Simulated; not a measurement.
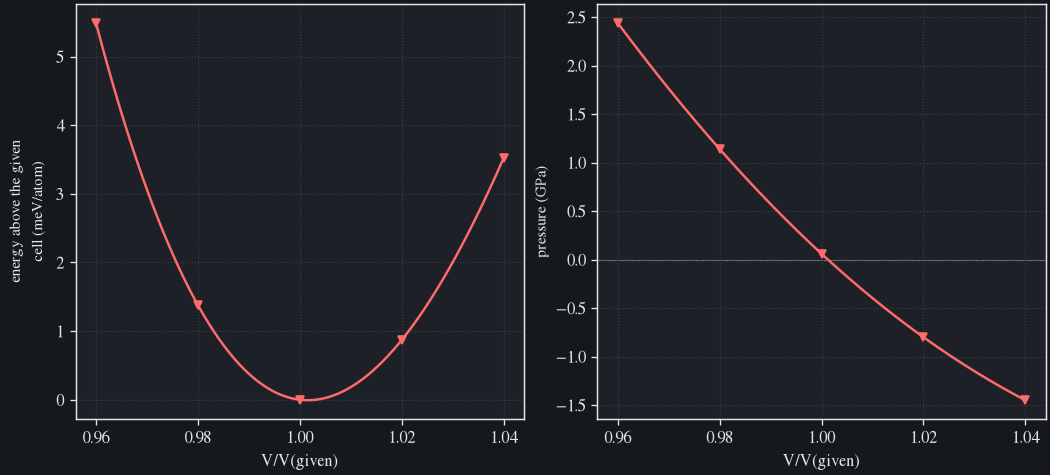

Method: plane-wave density functional theory, PAW datasets, Gaussian smearing 0.05 eV: equation of state, the given zero-pressure cell scaled in volume with shape and atoms relaxed (as far as symmetry leaves them free). Level: rPW86-PBE with rVV10, collinear spin. The state reached is without moments.

```
                setting   value
exact exchange fraction       0
          fraction rule   fixed
     exchange screening   0 1/Å
            wave cutoff  420 eV
                 k mesh   8×8×8
```

Cell as given: a = 6.377 Å, b = 6.377 Å, c = 6.377 Å, α = 29.35°, β = 29.35°, γ = 29.35°; 3 atoms.

Caption: Energy above the given cell and pressure against V/V(given) for MoS₂, space group R-3m (No. 166).

V(given) is 18.37 Å³/atom.

The energy above the given cell is 5.49 meV/atom at V/V(given) 0.96 and 3.52 meV/atom at 1.04; the lowest computed point is at V/V(given) 1.00 (0.00 meV/atom). The pressure falls from 2.44 GPa at V/V(given) 0.96 to −1.45 GPa at 1.04, and changes sign near 1.00. The bulk modulus is 47.7 GPa. The gap on the k mesh is 0 eV.

Limits of the calculation: in some of the runs the starting moments died away.

Cost: 5 of the runs behind this (inputs of 3 atoms) took 8.9 to 9.6 s of wall time each (median 9.3 s), on 4 threads of Arm Neoverse V2. Launch command: `dft run input.yaml --threads 4 --pin off --max-ram 8192MiB --backend cpu --events-out ev --progress --plain --runs-dir out`. The hosts were shared, and the program was a development build.
